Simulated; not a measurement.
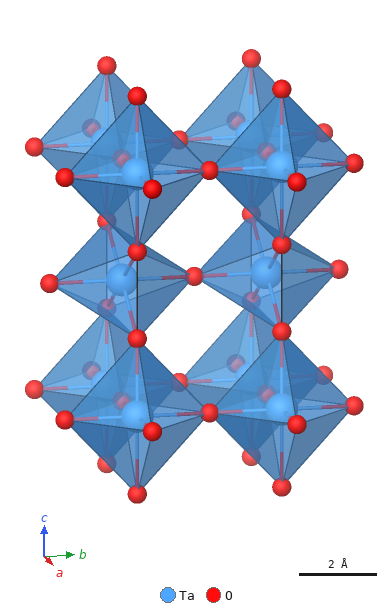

Reference structure: solid Ta2O5 (set up in Pmmm). A polyhedral model of the cell of the calculation, seen slightly off an axis.

Method: DFT PBE, scalar-relativistic, plane waves, PAW. Set-up: plane-wave cutoff 420 eV; k-point mesh 10 × 10 × 6; occupations gaussian; smearing width 0.02 eV; no spin polarisation.

The variant: The volume is changed by +10.0 %. The cell's shape and the atoms are relaxed at that volume.

What is the effect?

Cell: a 3.692 → 3.749 Å (+1.5 %), b 3.884 → 3.962 Å (+2.0 %), c 6.525 → 6.931 Å (+6.2 %). Volume +10.0 %. No atom moves by more than 0.005 Å relative to the cell. Among the bonded contacts that change: O–Ta 2.090 → 2.218 Å, O–Ta 2.187 → 2.251 Å, O–Ta 1.942 → 1.981 Å, O–Ta 1.846 → 1.874 Å. The space group stays Pmmm (No. 47). Energy change: +66.5 meV per atom. Pressure: 0.0 GPa before, −14.5 GPa after. The gap on the k-mesh: 0.33 eV before, 0.37 eV after.

The changed structure in the same view:

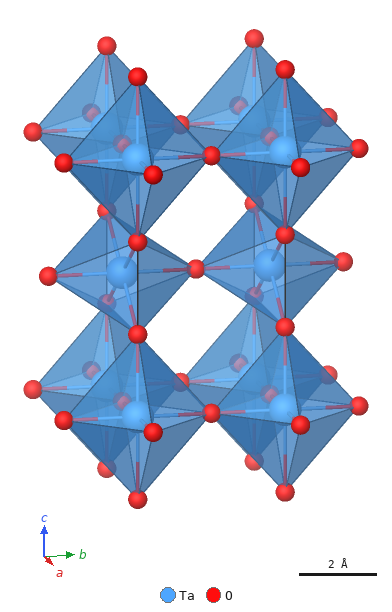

Wall-clock times with 7 atoms in the input: PBE cell relaxation, 44 s; PBE fixed-volume relaxation, 93 s. They ran on 2 threads of Arm Neoverse V2. The times give a sense of scale, and aren't a controlled comparison. The hosts were shared with other jobs. The program was a development build.
